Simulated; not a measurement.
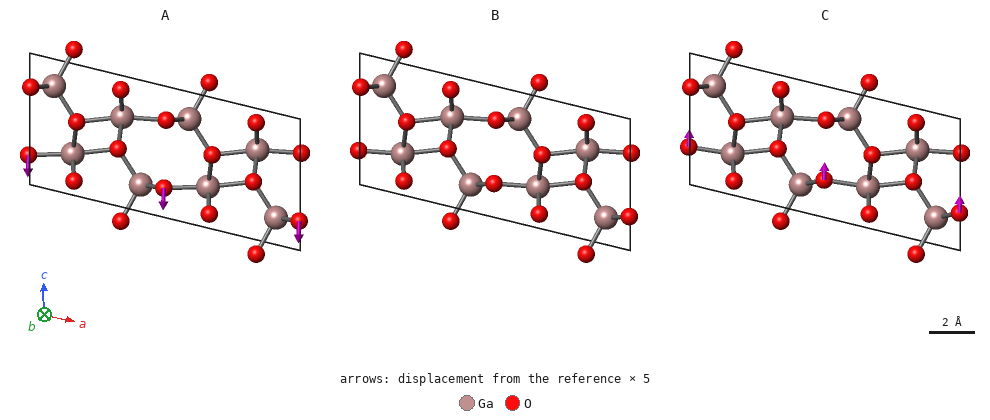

Solid Ga2O3 (C2/m): an O atom (one in each cell of 10 atoms) is moved towards the nearest copy of atom 10 (O) at 2.838 Å, all else fixed. The picture is a ball-and-stick view of the conventional cell (2 times the calculation's cell), seen along the b axis. Purple arrows: displacements from the reference. Lengths and directions refer to the drawn axes.

Level of theory: DFT PBE, scalar-relativistic, plane waves, PAW. Settings: plane-wave cutoff 420 eV; k-point mesh 10 × 10 × 6; occupations gaussian; smearing width 0.05 eV; no spin polarisation. Energies (free energies at the smearing named) are counted from the relaxed crystal.

Rank the frames from lowest to highest energy.

Lowest first: B (the displacement 0.00 Å, 0.0 meV/cell), C (the displacement 0.16 Å, 63.0 meV/cell), A (the displacement −0.20 Å, 91.3 meV/cell). Over the whole scan: the lowest computed point lies at the displacement 0.00 Å (0.0 meV/cell). The end points stand at 91.3 meV/cell (−0.20 Å) and 63.0 meV/cell (0.16 Å). A fit over the points gives a curvature at zero of about 4.7 eV/Å². The distortion takes the space group from C2/m to Cm.

Cost: 6 of the runs behind this (PBE single point; inputs of 10 atoms) took 21 to 49 s of wall time each (median 48 s), on 2 threads of Arm Neoverse V2 or Intel Xeon Platinum 8488C (Sapphire Rapids). The hosts were shared, so the times are rough. The program was a development build.
